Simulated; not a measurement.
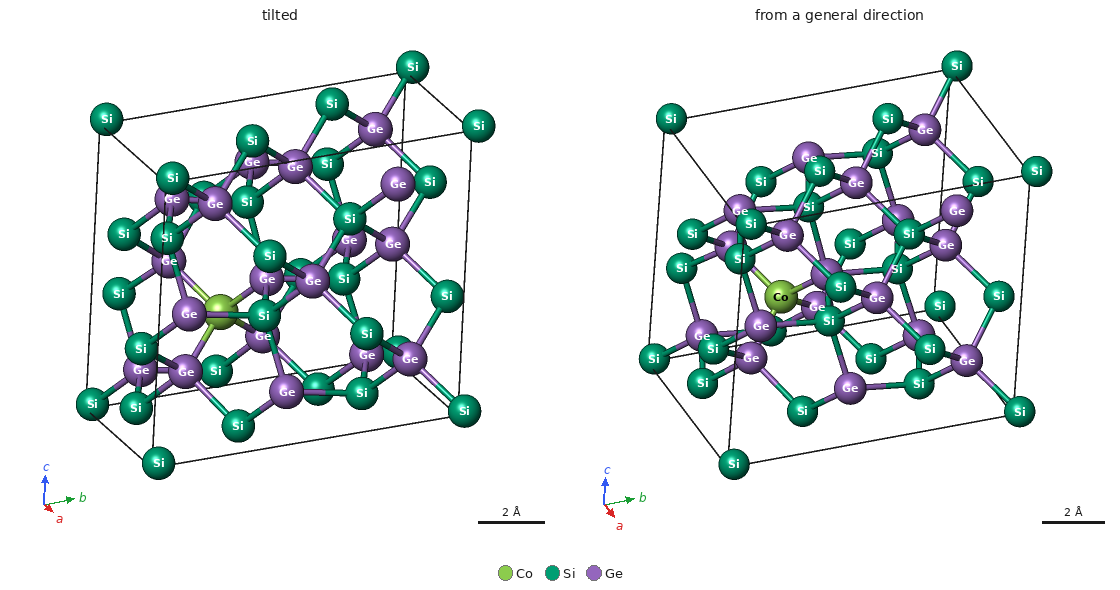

A ball-and-stick rendering, viewed slightly off an axis and from a general direction. The lines enclose the supercell; boundary atoms appear with their images. The host is SiGe, in a cell of 36 sites, and the cell is neutral.

**Describe the defect.**

Cobalt on a silicon site (a substitutional impurity). It is bonded to four Ge in a tetrahedral arrangement at about 2.3 Å.

Results below were computed with DFT PBE, scalar-relativistic, plane waves, PAW; the settings were a kinetic-energy cutoff of 420 eV, 2×2×2 k-points, Gaussian smearing of 0.02 eV, collinear spins.

**Is there a net moment in the defective cell?**

Yes, a net moment of 1.0 μB per cell in this solution.

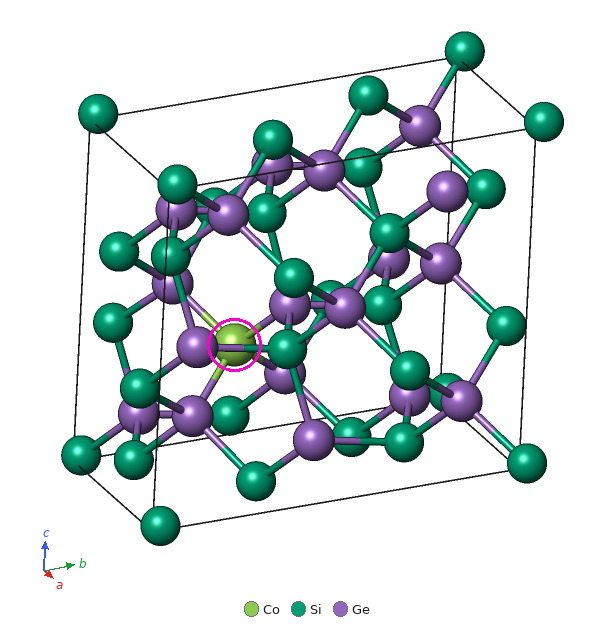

The same cell with a ring at the defect's site.

The atoms were relaxed in the host's cell with DFT PBE, scalar-relativistic, plane waves, PAW.

Cost: the PBE relaxation behind this (36 atoms in its input) took 5.4 min of wall time on 4 threads of Intel Xeon Platinum 8259CL (Skylake/Cascade Lake), with a peak memory of 3.5 GiB. The machine was shared, so the time is rough. The program was a development build.
